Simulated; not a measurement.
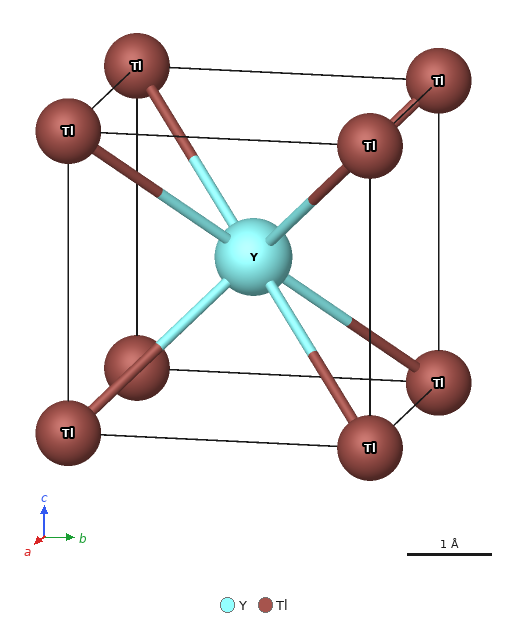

Fig. 1: The structure as given in the input (ball-and-stick view of the cell of the calculation, seen slightly off an axis). An atom can appear more than once, as a periodic image. Near neighbours in the periodic cell (some may lie outside the picture): Y has 8 Tl at 3.20 Å; Tl has 8 Y at 3.20 Å.

Geometry relaxation, with input and output: YTl

YTl (Pm-3m, 2 atoms in the cell), computed with DFT LDA, scalar-relativistic, plane waves, PAW, no spin polarisation.

The structure derives from an entry of the Crystallography Open Database. It belongs to a series of runs on one base structure; here: cell and atoms relaxed tightly for response.

## What the program printed
```
Engine: dft, aarch64-unknown-linux-gnu
Pseudopotentials: kind: paw
Pseudopotential: Y, paw, valence charge 11, recommended cutoff 420 eV (normal), Y.paw
Pseudopotential: Tl, paw, valence charge 13, recommended cutoff 420 eV (normal), Tl.paw
Functional definition: SPW92
  exchange = slater_x
  correlation = pw_c
Crystal: 2 atoms, lattice volume = 50.308 Å³
Basis set: ecut = 420 eV, 1021 PW (Γ)
Bands: 16, of which v1, the nominal top of the filled ones, is band 12 counted from 1 (11 counted from 0)
Symmetry: 48 space group operations
Space group: Pm-3m (ITA 221), of the structure as read, at distance tolerance 3.7e-5 Å
k-points: 84 of 1728
Non-local potential: Y, projectors of the file, l = 0: 3, l = 1: 2, l = 2: 2, l = 3: 1
Non-local potential: Tl, projectors of the file, l = 0: 2, l = 1: 2, l = 2: 2, l = 3: 1
PAW form: soft (Blöchl's): semilocal exchange-correlation on the pseudo side does not see the compensation charge
PAW frozen core: Y, regenerated for the run's functional, and the local potential with it (the file was generated under x = pbe(κ = 0.804, μ = 0.2195149727645171), c = pbe(β = 0.06672455060314922))
PAW frozen core: Tl, regenerated for the run's functional, and the local potential with it (the file was generated under x = pbe(κ = 0.804, μ = 0.2195149727645171), c = pbe(β = 0.06672455060314922))
PAW one-centre angular grid: Y, 590 points (default); XC on 64 Gauss nodes
PAW one-centre angular grid: Tl, 590 points (default); XC on 64 Gauss nodes
Initial density: superposition of atomic densities (neutral atoms: chi_scale 0, normalization atom), corrected by the library's trained network
Initial wavefunctions: pseudopotential atomic-orbital guess
Functional: x = slater, c = lda
SCF iter   1: F=—  HF=-14893.227133 eV  |F-HF|=—  |Δ(HF+E_count)|=         —  Δρ=5.78e-3  dr2=1.44e-2  ethr=1.77e-3  ⟨swp⟩=5.1  Hψ=5966  notcnv=0
preconditioner: auto → Kerker (q_TF=auto, 2.412 Å⁻¹)  [metal: Δε(μ)=0.007 eV  Ē_g=14.548 eV  σ=0.150 eV  W_gap=0.01  n_scr=18 (ndim 8)  ℏωp=24.6 eV  f_vac=0.000  D(μ)=1.33/eV (n_scr^D=6)]
SCF iter   2: F=—  HF=-14893.222783 eV  |F-HF|=—  |Δ(HF+E_count)|=   4.35e-3  Δρ=2.70e-3  dr2=3.38e-3  ethr=6.01e-5  ⟨swp⟩=2.3  Hψ=2639  notcnv=0
SCF iter   3: F=—  HF=-14893.221829 eV  |F-HF|=—  |Δ(HF+E_count)|=   9.54e-4  Δρ=4.80e-4  dr2=1.10e-4  ethr=1.41e-5  ⟨swp⟩=2.1  Hψ=2336  notcnv=0
SCF iter   4: F=—  HF=-14893.221825 eV  |F-HF|=—  |Δ(HF+E_count)|=   3.97e-6  Δρ=1.23e-4  dr2=8.90e-6  ethr=4.57e-7  ⟨swp⟩=2.2  Hψ=1831  notcnv=0
SCF iter   5: F=—  HF=-14893.221820 eV  |F-HF|=—  |Δ(HF+E_count)|=   5.06e-6  Δρ=2.06e-5  dr2=2.36e-7  ethr=3.71e-8  ⟨swp⟩=2.0  Hψ=1557  notcnv=0
SCF iter   6: F=-14893.221820 eV  HF=-14893.221820 eV  |F-HF|=4.50e-9  |Δ(HF+E_count)|=   6.65e-9  Δρ=6.02e-6  dr2=1.39e-8  ethr=4.17e-10  ⟨swp⟩=8.0  Hψ=8715  notcnv=0
SCF 1 converged in 6 iterations: F = -14893.221820 eV  dr2 = 1.39e-8
  greatest PAW one-centre occupation: 0.992 electrons in one spin orbital (limit 2), on the Y atom at site 0 (counted from 0), in its partial waves of l = 0
relax step   1: F+E_penalty+E_count = -14893.22182011 eV  Δ(F+E_penalty+E_count) = +0.000e0 eV  max|allowed force component| = 4.388e-30 eV/Å  Δτ_max = 0.0000 Å  P = +0.265 GPa  Ω = 50.308 Å³  (6 SCF iters, dr2 threshold 1.00e-7 eV, accepted)
Crystal: 2 atoms, lattice volume = 50.616 Å³
Initial density: handed on by an earlier stage of this run
Initial wavefunctions: those handed on with the density
iter 1 solved again at ethr=7.12e-7 eV; its pass at ethr=3.10e-3 eV (dr2=1.71e-4 eV) is discarded
SCF iter   1: F=—  HF=-14893.221952 eV  |F-HF|=—  |Δ(HF+E_count)|=         —  Δρ=4.06e-4  dr2=2.14e-4  ethr=7.12e-7  ⟨swp⟩=2.2  Hψ=7794  notcnv=0
preconditioner: auto → Kerker (q_TF=auto, 2.409 Å⁻¹)  [metal: Δε(μ)=0.034 eV  Ē_g=14.595 eV  σ=0.150 eV  W_gap=0.06  n_scr=18 (ndim 8)  ℏωp=24.5 eV  f_vac=0.000  D(μ)=1.34/eV (n_scr^D=6)]
SCF iter   2: F=—  HF=-14893.221899 eV  |F-HF|=—  |Δ(HF+E_count)|=   5.32e-5  Δρ=2.16e-4  dr2=6.00e-5  ethr=7.12e-7  ⟨swp⟩=2.4  Hψ=1842  notcnv=0
SCF iter   3: F=—  HF=-14893.221877 eV  |F-HF|=—  |Δ(HF+E_count)|=   2.16e-5  Δρ=4.12e-5  dr2=1.45e-6  ethr=2.50e-7  ⟨swp⟩=2.3  Hψ=1840  notcnv=0
SCF iter   4: F=-14893.221877 eV  HF=-14893.221877 eV  |F-HF|=7.97e-10  |Δ(HF+E_count)|=   5.00e-7  Δρ=7.81e-6  dr2=1.59e-8  ethr=7.34e-10  ⟨swp⟩=9.0  Hψ=9325  notcnv=0
SCF 2 converged in 4 iterations: F = -14893.221877 eV  dr2 = 1.59e-8
  Residual-converged pass: ⟨swp⟩=1.0  Hψ=1682  notcnv=0  max |occ|·‖R‖ = 7.1e-9 eV (tolerance 1.0e-8 eV)  dr2=1.59e-8  dr2_onsite=8.50e-10  max |Δocc| = 6.1e-10
relax step   2: F+E_penalty+E_count = -14893.22187680 eV  Δ(F+E_penalty+E_count) = -5.668e-5 eV  max|allowed force component| = 6.442e-30 eV/Å  Δτ_max = 0.0000 Å  P = -0.154 GPa  Ω = 50.616 Å³  energy of the carried Pulay correction = -4.794e-5 eV  (4 SCF iters, dr2 threshold 1.76e-7 eV, accepted)
Crystal: 2 atoms, lattice volume = 50.503 Å³
iter 1 solved again at ethr=9.60e-8 eV; its pass at ethr=3.10e-3 eV (dr2=2.30e-5 eV) is discarded
SCF iter   1: F=—  HF=-14893.221959 eV  |F-HF|=—  |Δ(HF+E_count)|=         —  Δρ=1.51e-4  dr2=2.88e-5  ethr=9.60e-8  ⟨swp⟩=2.1  Hψ=7816  notcnv=0
preconditioner: auto → Kerker (q_TF=auto, 2.410 Å⁻¹)  [metal: Δε(μ)=0.018 eV  Ē_g=14.596 eV  σ=0.150 eV  W_gap=0.03  n_scr=18 (ndim 8)  ℏωp=24.5 eV  f_vac=0.000  D(μ)=1.33/eV (n_scr^D=6)]
SCF iter   2: F=—  HF=-14893.221952 eV  |F-HF|=—  |Δ(HF+E_count)|=   7.19e-6  Δρ=7.91e-5  dr2=7.94e-6  ethr=9.60e-8  ⟨swp⟩=2.4  Hψ=1843  notcnv=0
SCF iter   3: F=—  HF=-14893.221949 eV  |F-HF|=—  |Δ(HF+E_count)|=   2.85e-6  Δρ=1.51e-5  dr2=1.94e-7  ethr=3.31e-8  ⟨swp⟩=2.4  Hψ=1940  notcnv=0
SCF iter   4: F=-14893.221949 eV  HF=-14893.221949 eV  |F-HF|=1.20e-10  |Δ(HF+E_count)|=   6.86e-8  Δρ=2.86e-6  dr2=2.07e-9  ethr=2.47e-10  ⟨swp⟩=7.5  Hψ=7671  notcnv=0
SCF 3 converged in 4 iterations: F = -14893.221949 eV  dr2 = 2.07e-9
relax step   3: F+E_penalty+E_count = -14893.22194933 eV  Δ(F+E_penalty+E_count) = -7.253e-5 eV  max|allowed force component| = 3.168e-30 eV/Å  Δτ_max = 0.0000 Å  P = -0.001 GPa  Ω = 50.503 Å³  energy of the carried Pulay correction = -3.033e-5 eV  (4 SCF iters, dr2 threshold 5.93e-8 eV, accepted)
Initial wavefunctions: pseudopotential atomic-orbital guess (no wavefunctions were taken with the density)
iter 1 solved again at ethr=1.54e-7 eV; its pass at ethr=3.10e-3 eV (dr2=3.70e-5 eV) is discarded
SCF iter   1: F=—  HF=-14893.221984 eV  |F-HF|=—  |Δ(HF+E_count)|=         —  Δρ=5.53e-6  dr2=3.31e-9  ethr=1.54e-7  ⟨swp⟩=3.0  Hψ=9982  notcnv=0
eigensolver tolerance schedule: the retry pair's looser diagonalisation over-reported the residual by 11167.65 of it (diagonalisation noise at 1.25 of the residual, at the tolerance the schedule requests for it); recorded, not acted on — ethr = c·dr2/N_el stays at c = 1.0e-1
preconditioner: auto → Kerker (q_TF=auto, 2.410 Å⁻¹)  [metal: Δε(μ)=0.018 eV  Ē_g=14.591 eV  σ=0.150 eV  W_gap=0.03  n_scr=18 (ndim 8)  ℏωp=24.5 eV  f_vac=0.000  D(μ)=1.33/eV (n_scr^D=6)]
SCF iter   2: F=—  HF=-14893.221983 eV  |F-HF|=—  |Δ(HF+E_count)|=   5.44e-7  Δρ=3.01e-6  dr2=1.03e-9  ethr=1.38e-11  ⟨swp⟩=2.3  Hψ=2507  notcnv=0
SCF iter   3: F=—  HF=-14893.221983 eV  |F-HF|=—  |Δ(HF+E_count)|=  3.75e-10  Δρ=4.63e-7  dr2=5.15e-11  ethr=4.30e-12  ⟨swp⟩=1.1  Hψ=1353  notcnv=0
SCF iter   4: F=—  HF=-14893.221983 eV  |F-HF|=—  |Δ(HF+E_count)|=  7.28e-12  Δρ=1.08e-7  dr2=4.64e-12  ethr=2.15e-13 (applied; sched 1.00e-12)  ⟨swp⟩=1.3  Hψ=1493  notcnv=0
SCF iter   5: F=-14893.221983 eV  HF=-14893.221983 eV  |F-HF|=3.64e-12  |Δ(HF+E_count)|=  1.82e-12  Δρ=1.49e-8  dr2=1.67e-13  ethr=1.00e-12  ⟨swp⟩=4.4  Hψ=4763  notcnv=0
SCF 4 converged in 5 iterations: F = -14893.221983 eV  dr2 = 1.67e-13
relax step   4: F+E_penalty+E_count = -14893.22198307 eV  Δ(F+E_penalty+E_count) = -3.375e-5 eV  max|allowed force component| = 2.580e-30 eV/Å  Δτ_max = 0.0000 Å  P = -0.001 GPa  Ω = 50.503 Å³  stress off target by 1.07e-3 GPa  SCF on the basis re-selected at this cell (its energy is not comparable with the rows above)  (5 SCF iters)
```

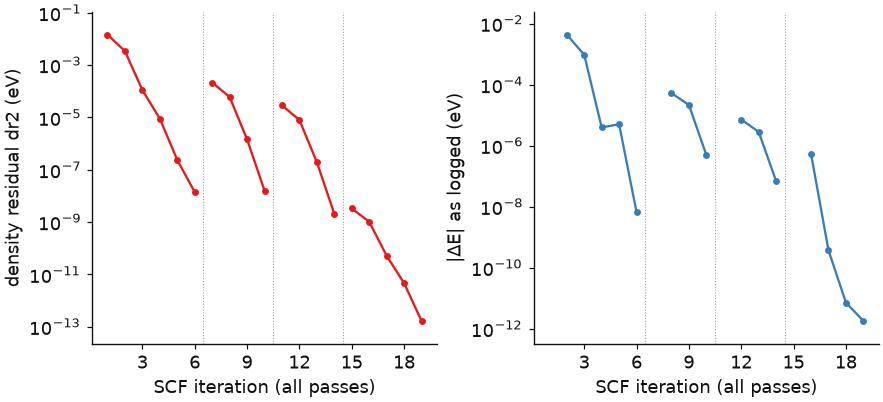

Fig. 2: Convergence of the self-consistent field: density residual dr2 and size of the energy change against the SCF iteration. The dotted lines part the SCF passes of the relaxation: geometry steps, rejected trials and re-solves on a re-selected basis. The passes take 6, 4, 4 and 5 iterations.

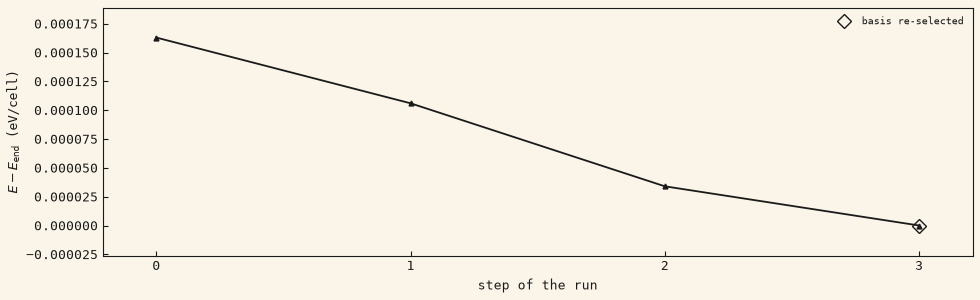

Fig. 3: Progress of the relaxation, step by step (the first geometry is step 0 here and step 1 in the log). Over 2 geometry steps the energy falls by 0.1 meV per cell of the calculation. All forces vanish by symmetry, so only the cell relaxes. The pressure goes from 0.27 to 0.00 GPa. The atoms keep their places relative to the cell (all moves are under 0.005 Å). A last SCF at the same geometry on a re-selected plane-wave basis shifts the energy by next to nothing (0.0 meV per cell of the calculation).

```
basis re-selected at this cell: Δ(F+E_penalty+E_count) = -3.375e-5 eV, ΔP = +0.000 GPa vs the last step (what re-selecting the basis moved, of the pressure what is left beyond the Pulay correction that the steps carried, after the strain that the cell walked since its last selection, with what the two solves' SCF thresholds leave and, on support functions, any second-order correction that the steps lacked; it is no measure of the basis error at this ecutwfc). This SCF's stress stands 1.07e-3 GPa from its target on what of the cell is left free (relax.cell.stress_tol is 1.00e-2 GPa) and its largest allowed force component is 2.58e-30 eV/Å (relax.f_tol is 1.00e-3 eV/Å): within both
SCF converged after 5 iterations
Free energy (F): -14893.221983 eV
Harris-Foulkes:  -14893.221983 eV  (|F-HF|=3.64e-12)
Internal energy: -14893.120589 eV  (E = F + TS)
E sigma→0 (E₀):  -14893.171286 eV
Entropy (-TS):   -0.101394 eV (-50.697 meV/atom)
Fermi energy:    12.446620 eV
--- Per-component energies (eV) ---
  E_band       = -60.281908
  E_kinetic    = 643.177864
  E_local      = -1330.707524  (includes V_loc(G=0)·N_el)
  E_nonlocal   = 374.368231
  E_hartree    = 465.278885
  E_xc         = -401.902219
  E_vxc        = -343.519213  (∫ρ·V_xc dr)
  E_paw        = -12594.077160  (= ΣΔE_a)
  E_vpaw       = -334.159081  (= ΣTr[D̂ρ^β])
  E_aug_tail   = 0.000036  (compensation charges beyond the density's cutoff)
  E_ewald      = -2049.446726
  E_core_change = 0.188025  (= ΣΔE_core)
  E_smearing   = -0.101394  (= −TS)
  E_closure    = 0.000000  (closes the sum)
  Σ components = -14893.221983   (vs F -14893.221983, Δ=0.00e0)
--- Forces (eV/Å), atoms counted from 1 ---
  atom   1  Y      0.00000000    -0.00000000     0.00000000
  atom   2  Tl     0.00000000    -0.00000000     0.00000000
  max |Σ_I F_I| component: 5.36e-30 eV/Å
--- Stress (GPa, compression-positive) ---
       -0.001070       0.000000      -0.000000
        0.000000      -0.001070      -0.000000
       -0.000000      -0.000000      -0.001070
  P = ⅓ Tr σ = -0.0011 GPa (-0.011 kbar)
--- Band table (eV; the first three rows and the last of 84) ---
  k-point 0: bands = ["-30.3470", "-10.3114", "-10.3114", "-10.3114", "0.6506", "0.6506", "0.9327", "0.9327", "0.9327", "3.1613", "12.2910", "12.2910", "15.6454", "15.6454", "15.6454", "16.0968"]
  k-point 1: bands = ["-30.3459", "-10.3304", "-10.3103", "-10.3103", "0.6540", "0.6723", "0.9288", "0.9288", "0.9343", "3.2545", "12.1966", "12.2969", "15.0412", "15.0412", "15.2016", "16.0871"]
  k-point 2: bands = ["-30.3428", "-10.3816", "-10.3072", "-10.3072", "0.6634", "0.7310", "0.9182", "0.9182", "0.9389", "3.5294", "11.7094", "12.3134", "14.3559", "14.3559", "14.7919", "16.0605"]
  k-point 83: bands = ["-30.2995", "-10.5111", "-10.5111", "-10.5111", "0.7854", "0.7854", "0.7854", "1.1921", "1.1921", "8.0710", "9.7732", "9.7732", "9.7732", "17.0081", "17.0081", "17.0081"]
--- Relaxed structure (3 steps of the walk, 3 accepted, 1 SCFs on fresh bases) ---
  F+E_penalty+E_count = -14893.22198307 eV   max|allowed force component| = 2.580e-30 eV/Å   (the final SCF, on the basis selected at the relaxed cell)
  cell:  # Å, volume = 50.5025 Å³
    - [3.6963328109881024, 1.2839532962581572e-34, -4.81482486096809e-35]
    - [1.2839532962581572e-34, 3.6963328109881024, -1.6049416203226965e-35]
    - [-4.81482486096809e-35, -1.6049416203226965e-35, 3.6963328109881024]
  atoms:
    - { symbol: Y, position: [0.5, 0.5, 0.5] }
    - { symbol: Tl, position: [2.1737805569596843e-36, 1.3586128481007296e-37, -1.3586128481007296e-37] }
```

## Trajectory as extended XYZ (Å, eV, eV/Å), 4 frames, from step=1 to step=4
```
2
Lattice="3.6916 0.0000 0.0000 0.0000 3.6916 0.0000 0.0000 0.0000 3.6916" Properties=species:S:1:pos:R:3:forces:R:3 step=1 energy=-14893.22182 pressure_GPa=0.27
Y     1.8458    1.8458    1.8458    0.0000   0.0000   0.0000
Tl    0.0000    0.0000    0.0000    0.0000   0.0000   0.0000
2
Lattice="3.6991 0.0000 0.0000 0.0000 3.6991 0.0000 0.0000 0.0000 3.6991" Properties=species:S:1:pos:R:3:forces:R:3 step=2 energy=-14893.22188 pressure_GPa=-0.15
Y     1.8495    1.8495    1.8495    0.0000   0.0000   0.0000
Tl    0.0000    0.0000    0.0000    0.0000   0.0000   0.0000
2
Lattice="3.6963 0.0000 0.0000 0.0000 3.6963 0.0000 0.0000 0.0000 3.6963" Properties=species:S:1:pos:R:3:forces:R:3 step=3 energy=-14893.22195 pressure_GPa=-0.00
Y     1.8482    1.8482    1.8482    0.0000   0.0000   0.0000
Tl    0.0000    0.0000    0.0000    0.0000   0.0000   0.0000
2
Lattice="3.6963 0.0000 0.0000 0.0000 3.6963 0.0000 0.0000 0.0000 3.6963" Properties=species:S:1:pos:R:3:forces:R:3 step=4 energy=-14893.22198 pressure_GPa=-0.00
Y     1.8482    1.8482    1.8482    0.0000   0.0000   0.0000
Tl    0.0000    0.0000    0.0000    0.0000   0.0000   0.0000
```

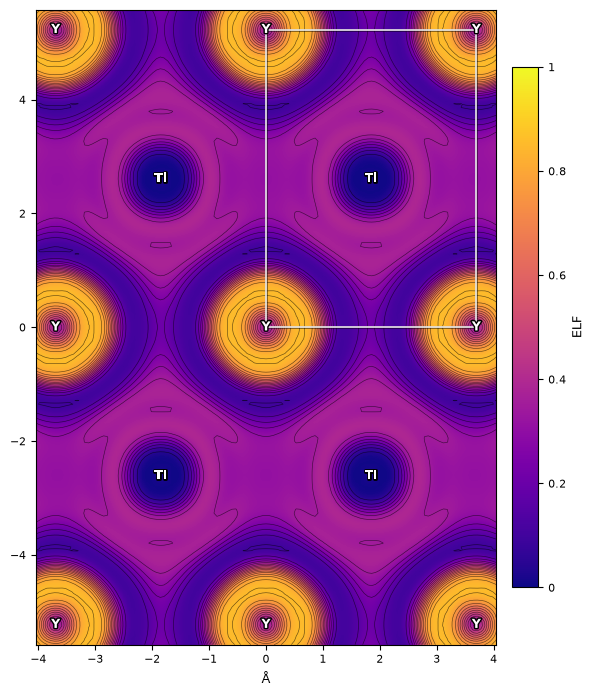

Fig. 4: ELF on the (101̄) plane of the conventional cell. The section cuts through Y and Tl sites. Y–Tl (3.20 Å): the ELF is about 0.25 at the midpoint and 0.10 at its lowest between the atoms (no localised pair between them). The strong features right at Y lie inside the PAW spheres (semicore, d or f shells) and say nothing about bonding. In a PAW calculation such maps are meaningful between the atoms, not at the nuclei.

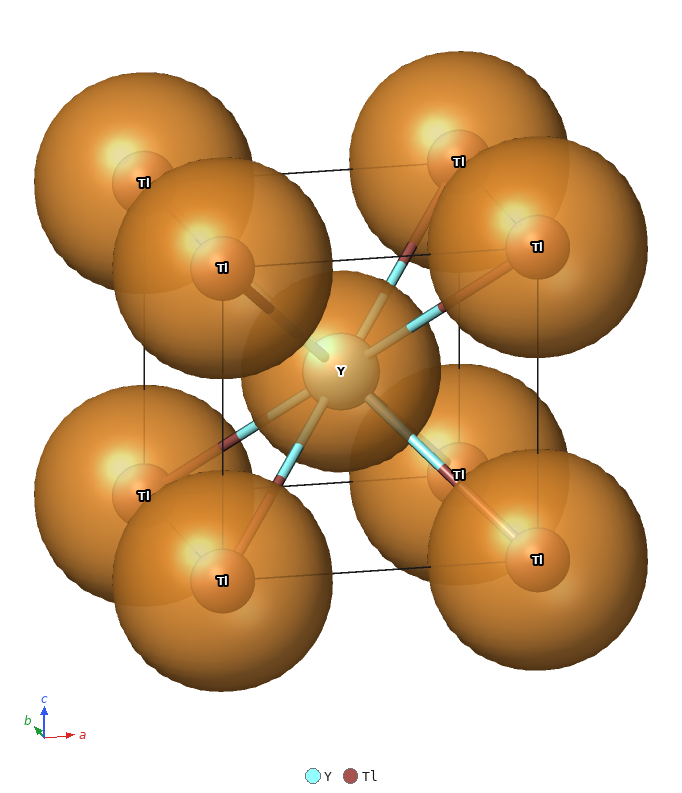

Fig. 5: Isosurface of the valence charge density (pseudo) at 0.3 e/Å³ (orange), seen slightly off an axis. Sticks mark near contacts. The outline is the cell set on symmetry axes. At this value the density breaks into separate islands; it holds about 75 % of the electrons treated as valence (semicore included). It is pinched off along the Y–Tl (3.20 Å) contacts. On the grid the lowest density along these lines, outside the cores, is 0.15 e/Å³ (Y–Tl, 3.20 Å).

The run was set up as follows.

## The input
```yaml
crystal:
  lattice:
    - [3.6915907063, 0.0, 0.0]
    - [0.0, 3.6915907063, 0.0]
    - [0.0, 0.0, 3.6915907063]
  atoms:
    - { symbol: "Y", position: [0.5, 0.5, 0.5] }
    - { symbol: Tl, position: [0.0, 0.0, 0.0] }
basis:
  ecutwfc: 420
kpoints:
  mp_grid: { grid: [12, 12, 12] }
hamiltonian:
  xc: lda
scf:
  occupations: { method: fermi_dirac, width: 0.15 }
output:
  forces: true
  stress: true
  eigenvalues: true
  write_density: true
  write_potential: true
  elf: true
  volumetric_format: npy
relax:
  adjacent_minimum: "off"
  f_tol: 0.001
  max_steps: 60
  cell: { stress_tol: 0.01 }
```

Launched with:
```bash
dft run input.yaml --threads 1 --pin off --max-ram 3072MiB --backend cpu --events-out ev --progress --plain --runs-dir out
```

## Key numbers

```csv
quantity,value
outcome,converged
space group (tolerance 0.01 Å),Pm-3m (221)
electrons treated,24
free energy,−14893.2220 eV
Fermi energy,12.447 eV
gap on the k-point mesh,none (metallic)
pressure,0.00 GPa
final volume,50.50 Å³
largest force (length of the vector) at the end,under 0.001 eV/Å
final cell,"a = 3.696 Å, b = 3.696 Å, c = 3.696 Å, α = 90.00°, β = 90.00°, γ = 90.00°"
hardware,"1 thread of Arm Neoverse V1, 24 GiB of memory available, shared host"
wall time,16 s
peak memory,0.36 GiB
```

Results for this metal are sensitive to the k-point mesh. Spin–orbit coupling is left out, which matters for Tl.
